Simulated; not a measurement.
Take the following structure.

```yaml
crystal:
  lattice:
    - [3.85352, 0.00000, 0.00000]
    - [0.00000, 3.85352, 0.00000]
    - [0.00000, 0.00000, 9.48965]
  atoms:
    - { symbol: Ti, position: [0.00000, 0.00000, 0.00000] }
    - { symbol: Ti, position: [0.00000, 0.50000, 0.25000] }
    - { symbol: O, position: [0.00000, 0.50000, 0.45823] }
    - { symbol: O, position: [0.00000, 0.00000, 0.20823] }
    - { symbol: O, position: [0.00000, 0.50000, 0.04177] }
    - { symbol: O, position: [0.50000, 0.50000, 0.29177] }
    - { symbol: Ti, position: [0.50000, 0.50000, 0.50000] }
    - { symbol: Ti, position: [0.50000, 0.00000, 0.75000] }
    - { symbol: O, position: [0.50000, 0.00000, 0.95823] }
    - { symbol: O, position: [0.50000, 0.50000, 0.70823] }
    - { symbol: O, position: [0.50000, 0.00000, 0.54177] }
    - { symbol: O, position: [0.00000, 0.00000, 0.79177] }
```

Question: Say what kind of structure these coordinates give.

Answer: The formula is TiO2. It belongs to space group I4_1/amd (No. 141) and has a body-centred tetragonal lattice. The structure type is anatase. In the cell are 4 Ti, 8 O, which makes 4 formula units. Each Ti atom is coordinated by six O in a distorted octahedral arrangement at 1.97 to 1.98 Å. Every O atom has three Ti at 1.97 to 1.98 Å as neighbours. Some metal-metal contacts may not be counted. The bonds build a three-dimensional framework.

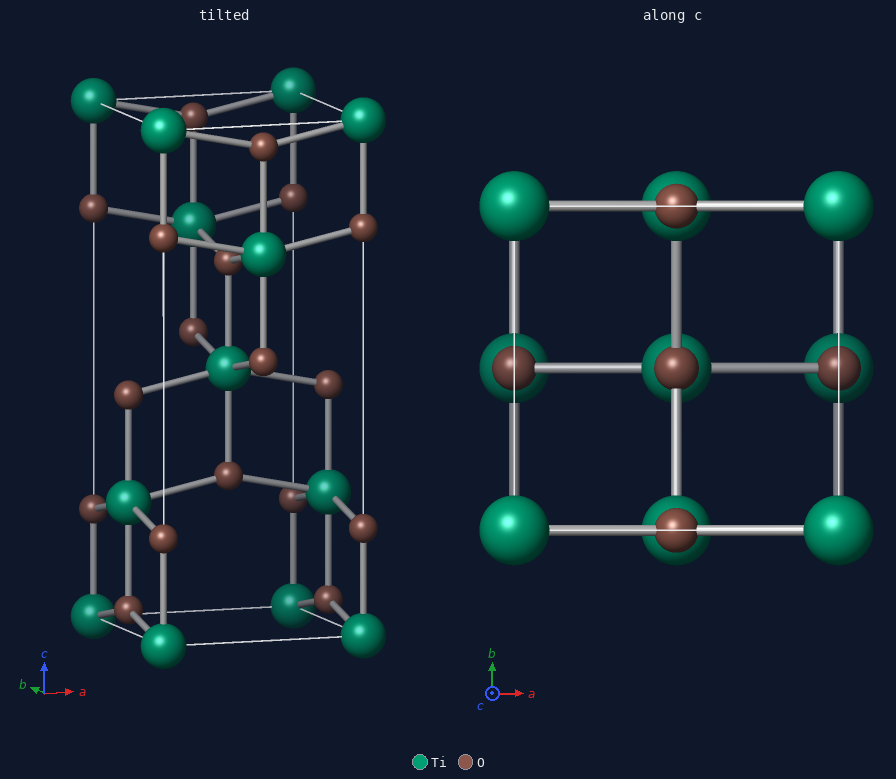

Crystal structure, ball-and-stick style, seen slightly off an axis and along the c axis. The conventional unit cell is outlined; an atom on or near a face, edge or corner is repeated at each equivalent position.

Source of the structure: a structure listed in the Materials Project. Later steps of the study changed the cell or its atoms. It went into a calculation with the program.

Time and hardware: the run behind this (12 atoms in its input, 2 SCF iterations) took 1.8 min on one thread of Arm Neoverse V2, with a peak memory of 1 GiB. Command: `dft run input.yaml --threads 1 --pin off --max-ram 2560MiB --backend cpu --events-out ev --progress --plain --runs-dir out`. The host was shared with other jobs. The program was a development build.
